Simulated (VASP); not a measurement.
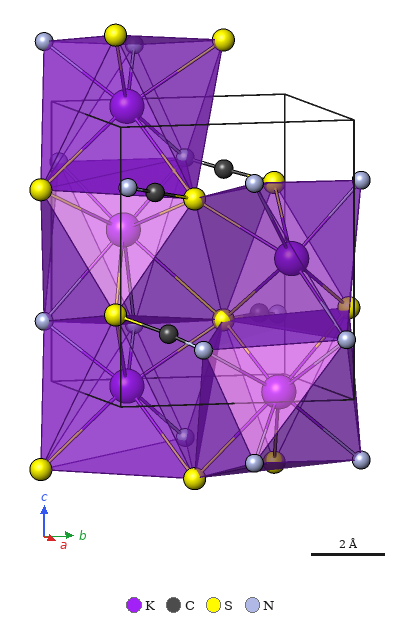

**Figure 1.** The input geometry (polyhedral view of the cell of the calculation, seen slightly off an axis; polyhedra are completed across the faces of the cell).

**KCSN: molecular dynamics (part 1 of 7)**

System: KCSN (P1, 16 atoms in the cell).
Method: Kohn-Sham DFT of a periodic cell, PBE, VASP PAW PBE potentials, recommended, no spin polarisation (VASP 6.6.1).

The structure derives from a Materials Project entry. It belongs to a series of runs on one base structure; here: dynamics from the last frame of the run before.

## INCAR
```
SYSTEM = KCSN
PREC = Accurate ; ENCUT = 520
EDIFF = 1E-5 ; ISMEAR = -1
SIGMA = 0.05 ; LREAL = Auto
LASPH = .TRUE. ; NELM = 100
ALGO = Normal ; ISIF = 2
LWAVE = .FALSE. ; LCHARG = .FALSE.
GGA = PE ; NBANDS = 62
IBRION = 0 ; NSW = 40
POTIM = 1.5 ; TEBEG = 910.0
TEEND = 910.0 ; ISYM = 0
NELMIN = 4 ; RANDOM_SEED = 65719 0 0
MDALGO = 1 ; ANDERSEN_PROB = 0.0
```

## KPOINTS
```
Automatic mesh
0
G
  1 1 1
  0 0 0
```

## POSCAR
```
KCSN
1.0
    6.8499220000      0.0000000000      0.0000000000
    0.0000000000      6.7033410000      0.0000000000
    0.0000000000      0.0000000000      7.7665360000
K C S N
4 4 4 4
Direct
    0.8282820100      0.7839827600      0.4942467100
    0.2687313100      0.2434395700      0.0012143700
    0.1788485600      0.2548595400      0.5508908300
    0.7952633900      0.7385850400      0.0161197200
    0.1961365100      0.6808138900      0.7588790500
    0.2477994900      0.8177954700      0.2455197300
    0.7836838700      0.2695668900      0.2335330000
    0.7246827800      0.2291337400      0.7354396300
    0.3544382900      0.8493632400      0.7209674200
    0.3847211100      0.6227464000      0.2387765400
    0.6076518600      0.4334727300      0.6963650900
    0.6145203700      0.0924757500      0.2910097300
    0.8196238300      0.0845419600      0.7656466800
    0.9067712300      0.3827670000      0.1842230300
    0.0877035900      0.5472631600      0.7927931900
    0.1167733000      0.9339326000      0.2268290000
```

Hardware: 1 thread of Intel Xeon (Granite Rapids), 64 GiB of memory available, shared host.

Launched with:
```bash
cat potpaw_PBE.64/K_sv/POTCAR potpaw_PBE.64/C/POTCAR potpaw_PBE.64/S/POTCAR potpaw_PBE.64/N/POTCAR > POTCAR
mpirun -np 1 vasp_gam > vasp.out
```

## OSZICAR
```
N       E                     dE             d eps       ncg     rms          rms(c)
DAV:   1     0.985559746330E+03    0.98556E+03   -0.49983E+04   124   0.145E+03
DAV:   2     0.549710032759E+01   -0.98006E+03   -0.93865E+03   170   0.378E+02
DAV:   3    -0.995532953276E+02   -0.10505E+03   -0.10408E+03   160   0.121E+02
DAV:   4    -0.106564395904E+03   -0.70111E+01   -0.69810E+01   160   0.239E+01
DAV:   5    -0.106787633110E+03   -0.22324E+00   -0.22298E+00   208   0.511E+00    0.309E+01
DAV:   6    -0.974438075571E+02    0.93438E+01   -0.26071E+01   152   0.232E+01    0.145E+01
DAV:   7    -0.968054393915E+02    0.63837E+00   -0.53545E+00   152   0.936E+00    0.103E+01
DAV:   8    -0.966944935712E+02    0.11095E+00   -0.19119E+00   168   0.442E+00    0.502E+00
DAV:   9    -0.966668881377E+02    0.27605E-01   -0.21721E-01   168   0.226E+00    0.181E+00
DAV:  10    -0.966687105462E+02   -0.18224E-02   -0.79135E-02   144   0.946E-01    0.642E-01
DAV:  11    -0.966684070268E+02    0.30352E-03   -0.76184E-03   152   0.326E-01    0.378E-01
DAV:  12    -0.966688953862E+02   -0.48836E-03   -0.18638E-03   136   0.169E-01    0.125E-01
DAV:  13    -0.966690021629E+02   -0.10678E-03   -0.25972E-04   184   0.596E-02    0.614E-02
DAV:  14    -0.966690611245E+02   -0.58962E-04   -0.10672E-04   136   0.448E-02    0.161E-02
DAV:  15    -0.966690667364E+02   -0.56120E-05   -0.11853E-05   104   0.158E-02
      1 T=   890. E= -.94943246E+02 F= -.96669067E+02 E0= -.96669067E+02  EK= 0.17258E+01 SP= 0.00E+00 SK= 0.00E+00
       N       E                     dE             d eps       ncg     rms          rms(c)
DAV:   1    -0.965649077813E+02    0.10415E+00   -0.95788E+00   124   0.127E+01    0.146E+00
DAV:   2    -0.965817431548E+02   -0.16835E-01   -0.23200E-01   152   0.201E+00    0.562E-01
DAV:   3    -0.965801304646E+02    0.16127E-02   -0.10812E-02   168   0.443E-01    0.404E-01
DAV:   4    -0.965796693108E+02    0.46115E-03   -0.23989E-03   152   0.198E-01    0.174E-01
DAV:   5    -0.965796815854E+02   -0.12275E-04   -0.43259E-04   152   0.888E-02    0.568E-02
DAV:   6    -0.965796726664E+02    0.89190E-05   -0.66442E-05   144   0.349E-02
      2 T=   845. E= -.94941964E+02 F= -.96579673E+02 E0= -.96579673E+02  EK= 0.16377E+01 SP= 0.00E+00 SK= 0.00E+00
       N       E                     dE             d eps       ncg     rms          rms(c)
DAV:   1    -0.964693242658E+02    0.11036E+00   -0.14556E-01   152   0.340E+00    0.522E-01
DAV:   2    -0.964739505662E+02   -0.46263E-02   -0.49233E-02   136   0.913E-01    0.281E-01
DAV:   3    -0.964738793528E+02    0.71213E-04   -0.75282E-04   192   0.109E-01    0.196E-01
DAV:   4    -0.964738160607E+02    0.63292E-04   -0.19814E-04   152   0.562E-02    0.862E-02
DAV:   5    -0.964738133654E+02    0.26954E-05   -0.49069E-05   120   0.285E-02
      3 T=   791. E= -.94940623E+02 F= -.96473813E+02 E0= -.96473813E+02  EK= 0.15332E+01 SP= 0.00E+00 SK= 0.00E+00
       N       E                     dE             d eps       ncg     rms          rms(c)
DAV:   1    -0.963726937577E+02    0.10112E+00   -0.91838E-03   168   0.270E+00    0.207E-01
DAV:   2    -0.963739870568E+02   -0.12933E-02   -0.13432E-02   144   0.486E-01    0.121E-01
DAV:   3    -0.963739540374E+02    0.33019E-04   -0.20915E-04   192   0.628E-02    0.838E-02
DAV:   4    -0.963739347680E+02    0.19269E-04   -0.11029E-04   144   0.444E-02    0.442E-02
DAV:   5    -0.963739354807E+02   -0.71266E-06   -0.20099E-05    96   0.194E-02
      4 T=   740. E= -.94939917E+02 F= -.96373935E+02 E0= -.96373935E+02  EK= 0.14340E+01 SP= 0.00E+00 SK= 0.00E+00
       N       E                     dE             d eps       ncg     rms          rms(c)
DAV:   1    -0.962893928684E+02    0.84542E-01   -0.62098E-03   168   0.266E+00    0.177E-01
DAV:   2    -0.962904042154E+02   -0.10113E-02   -0.10614E-02   136   0.440E-01    0.137E-01
DAV:   3    -0.962903854145E+02    0.18801E-04   -0.14192E-04   168   0.509E-02    0.935E-02
DAV:   4    -0.962903710828E+02    0.14332E-04   -0.61760E-05   136   0.315E-02    0.485E-02
DAV:   5    -0.962903697711E+02    0.13117E-05   -0.80574E-06    88   0.138E-02
      5 T=   697. E= -.94939882E+02 F= -.96290370E+02 E0= -.96290370E+02  EK= 0.13505E+01 SP= 0.00E+00 SK= 0.00E+00
       N       E                     dE             d eps       ncg     rms          rms(c)
DAV:   1    -0.962237602409E+02    0.66611E-01   -0.11940E-02   154   0.265E+00    0.231E-01
DAV:   2    -0.962249885059E+02   -0.12283E-02   -0.13060E-02   144   0.469E-01    0.130E-01
DAV:   3    -0.962249537351E+02    0.34771E-04   -0.21797E-04   176   0.610E-02    0.875E-02
DAV:   4    -0.962249352156E+02    0.18519E-04   -0.71899E-05   136   0.326E-02    0.517E-02
DAV:   5    -0.962249323382E+02    0.28774E-05   -0.10541E-05    88   0.147E-02
      6 T=   663. E= -.94939548E+02 F= -.96224932E+02 E0= -.96224932E+02  EK= 0.12854E+01 SP= 0.00E+00 SK= 0.00E+00
       N       E                     dE             d eps       ncg     rms          rms(c)
DAV:   1    -0.961808558694E+02    0.44079E-01   -0.18332E-02   160   0.263E+00    0.265E-01
DAV:   2    -0.961823078179E+02   -0.14519E-02   -0.15481E-02   136   0.514E-01    0.166E-01
DAV:   3    -0.961822587276E+02    0.49090E-04   -0.26806E-04   184   0.633E-02    0.120E-01
DAV:   4    -0.961822263135E+02    0.32414E-04   -0.89339E-05   136   0.366E-02    0.655E-02
DAV:   5    -0.961822210674E+02    0.52461E-05   -0.17424E-05    88   0.185E-02
      7 T=   641. E= -.94939026E+02 F= -.96182221E+02 E0= -.96182221E+02  EK= 0.12432E+01 SP= 0.00E+00 SK= 0.00E+00
       N       E                     dE             d eps       ncg     rms          rms(c)
DAV:   1    -0.961693465524E+02    0.12880E-01   -0.16897E-02   144   0.256E+00    0.245E-01
DAV:   2    -0.961707257627E+02   -0.13792E-02   -0.14861E-02   136   0.501E-01    0.162E-01
DAV:   3    -0.961706768169E+02    0.48946E-04   -0.24433E-04   176   0.602E-02    0.118E-01
DAV:   4    -0.961706435243E+02    0.33293E-04   -0.82276E-05   144   0.350E-02    0.643E-02
DAV:   5    -0.961706379455E+02    0.55789E-05   -0.17234E-05    96   0.181E-02
      8 T=   635. E= -.94938629E+02 F= -.96170638E+02 E0= -.96170638E+02  EK= 0.12320E+01 SP= 0.00E+00 SK= 0.00E+00
       N       E                     dE             d eps       ncg     rms          rms(c)
DAV:   1    -0.961948025220E+02   -0.24159E-01   -0.10873E-02   154   0.250E+00    0.196E-01
DAV:   2    -0.961958425384E+02   -0.10400E-02   -0.11184E-02   136   0.429E-01    0.139E-01
DAV:   3    -0.961958065924E+02    0.35946E-04   -0.18230E-04   162   0.525E-02    0.101E-01
DAV:   4    -0.961957809751E+02    0.25617E-04   -0.66172E-05   144   0.325E-02    0.559E-02
DAV:   5    -0.961957769104E+02    0.40647E-05   -0.13390E-05    88   0.164E-02
      9 T=   648. E= -.94938992E+02 F= -.96195777E+02 E0= -.96195777E+02  EK= 0.12568E+01 SP= 0.00E+00 SK= 0.00E+00
       N       E                     dE             d eps       ncg     rms          rms(c)
DAV:   1    -0.962502084000E+02   -0.54427E-01   -0.68773E-03   168   0.250E+00    0.150E-01
DAV:   2    -0.962510868350E+02   -0.87843E-03   -0.92235E-03   136   0.392E-01    0.104E-01
DAV:   3    -0.962510608635E+02    0.25971E-04   -0.13222E-04   160   0.467E-02    0.746E-02
DAV:   4    -0.962510415327E+02    0.19331E-04   -0.56355E-05   136   0.299E-02    0.418E-02
DAV:   5    -0.962510392018E+02    0.23309E-05   -0.11341E-05    88   0.143E-02
     10 T=   676. E= -.94940083E+02 F= -.96251039E+02 E0= -.96251039E+02  EK= 0.13110E+01 SP= 0.00E+00 SK= 0.00E+00
       N       E                     dE             d eps       ncg     rms          rms(c)
DAV:   1    -0.963173635903E+02   -0.66322E-01   -0.78681E-03   168   0.258E+00    0.162E-01
DAV:   2    -0.963184217112E+02   -0.10581E-02   -0.11122E-02   136   0.426E-01    0.904E-02
DAV:   3    -0.963183948207E+02    0.26890E-04   -0.15418E-04   168   0.517E-02    0.636E-02
DAV:   4    -0.963183784601E+02    0.16361E-04   -0.59094E-05   144   0.289E-02    0.356E-02
DAV:   5    -0.963183764693E+02    0.19907E-05   -0.90593E-06    88   0.130E-02
     11 T=   710. E= -.94941277E+02 F= -.96318376E+02 E0= -.96318376E+02  EK= 0.13771E+01 SP= 0.00E+00 SK= 0.00E+00
       N       E                     dE             d eps       ncg     rms          rms(c)
DAV:   1    -0.963777378789E+02   -0.59359E-01   -0.13406E-02   140   0.268E+00    0.198E-01
DAV:   2    -0.963792970457E+02   -0.15592E-02   -0.16479E-02   136   0.515E-01    0.106E-01
DAV:   3    -0.963792602833E+02    0.36762E-04   -0.24637E-04   184   0.650E-02    0.781E-02
DAV:   4    -0.963792407308E+02    0.19553E-04   -0.67585E-05   144   0.312E-02    0.447E-02
DAV:   5    -0.963792365716E+02    0.41592E-05   -0.98560E-06    88   0.146E-02
     12 T=   741. E= -.94941713E+02 F= -.96379237E+02 E0= -.96379237E+02  EK= 0.14375E+01 SP= 0.00E+00 SK= 0.00E+00
       N       E                     dE             d eps       ncg     rms          rms(c)
DAV:   1    -0.964247214626E+02   -0.45481E-01   -0.20976E-02   144   0.275E+00    0.243E-01
DAV:   2    -0.964266772642E+02   -0.19558E-02   -0.20632E-02   136   0.579E-01    0.144E-01
DAV:   3    -0.964266307430E+02    0.46521E-04   -0.30609E-04   184   0.718E-02    0.106E-01
DAV:   4    -0.964266014206E+02    0.29322E-04   -0.85971E-05   144   0.371E-02    0.597E-02
DAV:   5    -0.964265959729E+02    0.54477E-05   -0.16026E-05    88   0.183E-02
     13 T=   766. E= -.94941469E+02 F= -.96426596E+02 E0= -.96426596E+02  EK= 0.14851E+01 SP= 0.00E+00 SK= 0.00E+00
       N       E                     dE             d eps       ncg     rms          rms(c)
DAV:   1    -0.964640634859E+02   -0.37462E-01   -0.16086E-02   152   0.275E+00    0.243E-01
DAV:   2    -0.964658293110E+02   -0.17658E-02   -0.18563E-02   136   0.553E-01    0.173E-01
DAV:   3    -0.964657872679E+02    0.42043E-04   -0.25511E-04   184   0.637E-02    0.125E-01
DAV:   4    -0.964657509370E+02    0.36331E-04   -0.83596E-05   136   0.388E-02    0.670E-02
DAV:   5    -0.964657458538E+02    0.50832E-05   -0.28861E-05    96   0.219E-02
     14 T=   786. E= -.94940927E+02 F= -.96465746E+02 E0= -.96465746E+02  EK= 0.15248E+01 SP= 0.00E+00 SK= 0.00E+00
       N       E                     dE             d eps       ncg     rms          rms(c)
DAV:   1    -0.965039157522E+02   -0.38165E-01   -0.13063E-02   138   0.270E+00    0.203E-01
DAV:   2    -0.965054450608E+02   -0.15293E-02   -0.15956E-02   136   0.517E-01    0.171E-01
DAV:   3    -0.965054223150E+02    0.22746E-04   -0.24132E-04   192   0.600E-02    0.124E-01
DAV:   4    -0.965053938140E+02    0.28501E-04   -0.60024E-05   136   0.330E-02    0.742E-02
DAV:   5    -0.965053886471E+02    0.51669E-05   -0.25691E-05    96   0.211E-02
     15 T=   807. E= -.94940673E+02 F= -.96505389E+02 E0= -.96505389E+02  EK= 0.15647E+01 SP= 0.00E+00 SK= 0.00E+00
       N       E                     dE             d eps       ncg     rms          rms(c)
DAV:   1    -0.965472476873E+02   -0.41854E-01   -0.13823E-02   144   0.265E+00    0.180E-01
DAV:   2    -0.965485440914E+02   -0.12964E-02   -0.13449E-02   136   0.488E-01    0.129E-01
DAV:   3    -0.965485286437E+02    0.15448E-04   -0.23605E-04   192   0.582E-02    0.884E-02
DAV:   4    -0.965485136065E+02    0.15037E-04   -0.40848E-05   136   0.250E-02    0.581E-02
DAV:   5    -0.965485106836E+02    0.29228E-05   -0.85405E-06    88   0.129E-02
     16 T=   829. E= -.94941062E+02 F= -.96548511E+02 E0= -.96548511E+02  EK= 0.16074E+01 SP= 0.00E+00 SK= 0.00E+00
       N       E                     dE             d eps       ncg     rms          rms(c)
DAV:   1    -0.965881576054E+02   -0.39644E-01   -0.82310E-03   152   0.265E+00    0.188E-01
DAV:   2    -0.965893885267E+02   -0.12309E-02   -0.12729E-02   136   0.479E-01    0.124E-01
DAV:   3    -0.965893581161E+02    0.30411E-04   -0.20369E-04   184   0.599E-02    0.823E-02
DAV:   4    -0.965893411071E+02    0.17009E-04   -0.60066E-05   144   0.293E-02    0.574E-02
DAV:   5    -0.965893387539E+02    0.23532E-05   -0.81132E-06    88   0.125E-02
     17 T=   850. E= -.94941615E+02 F= -.96589339E+02 E0= -.96589339E+02  EK= 0.16477E+01 SP= 0.00E+00 SK= 0.00E+00
       N       E                     dE             d eps       ncg     rms          rms(c)
DAV:   1    -0.966179279319E+02   -0.28587E-01   -0.13398E-02   146   0.266E+00    0.202E-01
DAV:   2    -0.966195988801E+02   -0.16709E-02   -0.17218E-02   136   0.538E-01    0.146E-01
DAV:   3    -0.966195468616E+02    0.52018E-04   -0.25929E-04   184   0.692E-02    0.103E-01
DAV:   4    -0.966195155767E+02    0.31285E-04   -0.11254E-04   144   0.401E-02    0.666E-02
DAV:   5    -0.966195118533E+02    0.37234E-05   -0.15454E-05   104   0.167E-02
     18 T=   865. E= -.94941662E+02 F= -.96619512E+02 E0= -.96619512E+02  EK= 0.16779E+01 SP= 0.00E+00 SK= 0.00E+00
       N       E                     dE             d eps       ncg     rms          rms(c)
DAV:   1    -0.966355623280E+02   -0.16047E-01   -0.19340E-02   152   0.265E+00    0.224E-01
DAV:   2    -0.966374911656E+02   -0.19288E-02   -0.19890E-02   136   0.562E-01    0.137E-01
DAV:   3    -0.966374215987E+02    0.69567E-04   -0.34689E-04   200   0.751E-02    0.992E-02
DAV:   4    -0.966373789600E+02    0.42639E-04   -0.16118E-04   144   0.475E-02    0.597E-02
DAV:   5    -0.966373741718E+02    0.47883E-05   -0.21707E-05   112   0.191E-02
     19 T=   875. E= -.94941381E+02 F= -.96637374E+02 E0= -.96637374E+02  EK= 0.16960E+01 SP= 0.00E+00 SK= 0.00E+00
       N       E                     dE             d eps       ncg     rms          rms(c)
DAV:   1    -0.966456861751E+02   -0.83072E-02   -0.18844E-02   148   0.265E+00    0.214E-01
DAV:   2    -0.966474616641E+02   -0.17755E-02   -0.18309E-02   152   0.541E-01    0.118E-01
DAV:   3    -0.966474073731E+02    0.54291E-04   -0.32863E-04   170   0.719E-02    0.873E-02
DAV:   4    -0.966473719484E+02    0.35425E-04   -0.14960E-04   144   0.468E-02    0.469E-02
DAV:   5    -0.966473691685E+02    0.27799E-05   -0.20226E-05   104   0.191E-02
     20 T=   880. E= -.94941390E+02 F= -.96647369E+02 E0= -.96647369E+02  EK= 0.17060E+01 SP= 0.00E+00 SK= 0.00E+00
       N       E                     dE             d eps       ncg     rms          rms(c)
DAV:   1    -0.966487144760E+02   -0.13425E-02   -0.10440E-02   184   0.264E+00    0.205E-01
DAV:   2    -0.966500267842E+02   -0.13123E-02   -0.13587E-02   152   0.485E-01    0.107E-01
DAV:   3    -0.966500044293E+02    0.22355E-04   -0.20602E-04   160   0.565E-02    0.774E-02
DAV:   4    -0.966499868253E+02    0.17604E-04   -0.91240E-05   144   0.369E-02    0.372E-02
DAV:   5    -0.966499870478E+02   -0.22249E-06   -0.13101E-05    96   0.154E-02
     21 T=   881. E= -.94942236E+02 F= -.96649987E+02 E0= -.96649987E+02  EK= 0.17078E+01 SP= 0.00E+00 SK= 0.00E+00
       N       E                     dE             d eps       ncg     rms          rms(c)
DAV:   1    -0.966343483178E+02    0.15639E-01   -0.88968E-03   162   0.265E+00    0.203E-01
DAV:   2    -0.966356790136E+02   -0.13307E-02   -0.13836E-02   136   0.491E-01    0.134E-01
DAV:   3    -0.966356649321E+02    0.14081E-04   -0.20168E-04   184   0.574E-02    0.954E-02
DAV:   4    -0.966356522254E+02    0.12707E-04   -0.35933E-05   128   0.241E-02    0.633E-02
DAV:   5    -0.966356490868E+02    0.31386E-05   -0.94788E-06    88   0.151E-02
     22 T=   873. E= -.94943042E+02 F= -.96635649E+02 E0= -.96635649E+02  EK= 0.16926E+01 SP= 0.00E+00 SK= 0.00E+00
       N       E                     dE             d eps       ncg     rms          rms(c)
DAV:   1    -0.965942660094E+02    0.41386E-01   -0.15272E-02   160   0.269E+00    0.262E-01
DAV:   2    -0.965960842411E+02   -0.18182E-02   -0.19248E-02   136   0.561E-01    0.184E-01
DAV:   3    -0.965960486463E+02    0.35595E-04   -0.28091E-04   168   0.691E-02    0.125E-01
DAV:   4    -0.965960185596E+02    0.30087E-04   -0.88697E-05   136   0.377E-02    0.773E-02
DAV:   5    -0.965960141522E+02    0.44074E-05   -0.19464E-05    88   0.188E-02
     23 T=   853. E= -.94942388E+02 F= -.96596014E+02 E0= -.96596014E+02  EK= 0.16536E+01 SP= 0.00E+00 SK= 0.00E+00
       N       E                     dE             d eps       ncg     rms          rms(c)
DAV:   1    -0.965391291999E+02    0.56889E-01   -0.23281E-02   160   0.271E+00    0.259E-01
DAV:   2    -0.965412562461E+02   -0.21270E-02   -0.22692E-02   136   0.593E-01    0.221E-01
DAV:   3    -0.965411870090E+02    0.69237E-04   -0.37665E-04   192   0.751E-02    0.158E-01
DAV:   4    -0.965411238726E+02    0.63136E-04   -0.16505E-04   136   0.515E-02    0.993E-02
DAV:   5    -0.965411137574E+02    0.10115E-04   -0.48402E-05   120   0.279E-02    0.627E-02
DAV:   6    -0.965411121682E+02    0.15892E-05   -0.90055E-06    80   0.135E-02
     24 T=   825. E= -.94941064E+02 F= -.96541112E+02 E0= -.96541112E+02  EK= 0.16000E+01 SP= 0.00E+00 SK= 0.00E+00
       N       E                     dE             d eps       ncg     rms          rms(c)
```

Cost: the PBE dynamics run behind this (16 atoms in its input) needed 8.3 min of wall time on one MPI rank of Intel Xeon 6975P-C (Granite Rapids). The machine was shared, so the time is rough.
